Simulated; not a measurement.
A periodic structure is given below.

```cif
data_structure
_symmetry_space_group_name_H-M 'P m m n :1'
_symmetry_Int_Tables_number 59
_cell_length_a 3.6015
_cell_length_b 3.6015
_cell_length_c 5.2281
_cell_angle_alpha 90.000
_cell_angle_beta 90.000
_cell_angle_gamma 90.000
_cell_volume 67.81
loop_
_atom_site_label
_atom_site_type_symbol
_atom_site_symmetry_multiplicity
_atom_site_Wyckoff_symbol
_atom_site_fract_x
_atom_site_fract_y
_atom_site_fract_z
_atom_site_occupancy
Zr1 Zr 2 a 0.00000 0.00000 0.75286 1
O1 O 2 b 0.00000 0.50000 0.93243 1
O2 O 2 b 0.00000 0.50000 0.46112 1
```

**What would you see if this were drawn?**

Chemical formula ZrO₂. Symmetry: Pmmn (No. 59), primitive orthorhombic lattice. Cell content 2 Zr, 4 O; Z = 2. About every Zr there are eight O in a distorted cubic arrangement at 2.03 to 2.44 Å. The coordination shell of O holds four Zr in a distorted tetrahedral arrangement at 2.03 to 2.44 Å. Some metal-metal contacts may not be counted. The bonds build a three-dimensional framework.

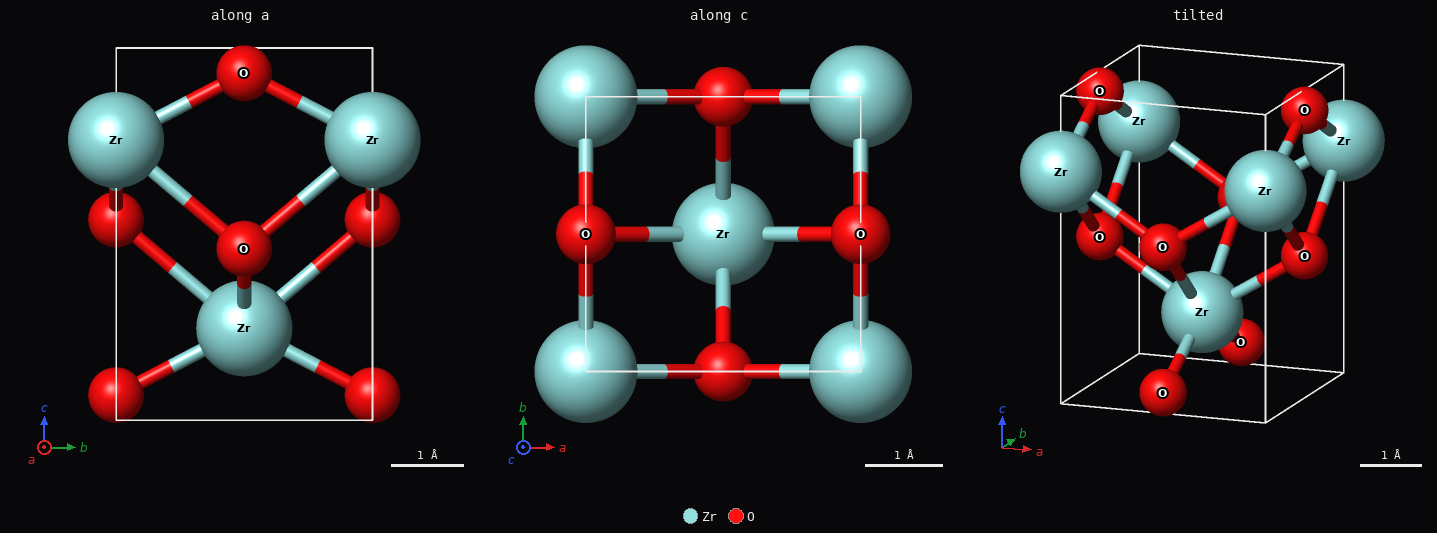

Ball-and-stick drawing of the structure, looking along the a axis, along the c axis and slightly off an axis. One conventional unit cell is framed, with atoms on its boundary repeated.

It goes back to a structure as deposited in the Crystallography Open Database. The cell was then strained or its atoms displaced on purpose. It went into a calculation with the program.

At this level of theory the run's own cell isn't at rest (forces up to 1.8 eV/Å), so its distances can differ from those at equilibrium, the more so the softer the solid.

The r2SCAN single point behind this (6 atoms in its input) took 11 s of wall time on 2 threads of Arm Neoverse V1, with a peak memory of 0.54 GiB. Launch command: `dft run input.yaml --threads 2 --pin off --max-ram 5120MiB --backend cpu --events-out ev --progress --plain --runs-dir out`. The host was shared, so the time is rough. The program was a development build.
